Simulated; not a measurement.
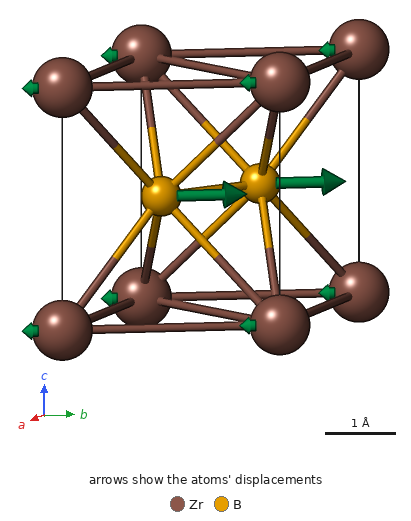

Lattice vibrations of solid ZrB2, space group P6/mmm (No. 191), at the zone centre. The optical levels lie at 448 (×2), 466, 550, 765 (×2) cm⁻¹. One mode is drawn. The green arrows give the relative displacements of the atoms. Style: ball-and-stick. Shown: the cell of the calculation, slightly off an axis.

Theory: DFT PBE, scalar-relativistic, plane waves, PAW. Settings: plane-wave cutoff 420 eV; k-point mesh 18 × 18 × 14; occupations fermi dirac; smearing width 0.15 eV; no spin polarisation.

The frequencies depend somewhat on the k-mesh and the smearing.

**Which of these frequencies is the drawn mode's?**

The level at 448 cm⁻¹. This is the E₁u mode (doubly degenerate; one member of the set is drawn), the lowest optical level, infrared-active by symmetry. The B sublattice moves against the Zr sublattice, along b; the kinetic energy is shared as B 81 %, Zr 19 %. The crystal is a metal, so free carriers screen the infrared response.

Time and hardware: the PBE phonon run behind this needed 5.8 min (wall time) on one thread of AMD EPYC 9R45 (Zen 5), with a peak memory of 1.8 GiB. The host was shared with other jobs. The program was a development build.
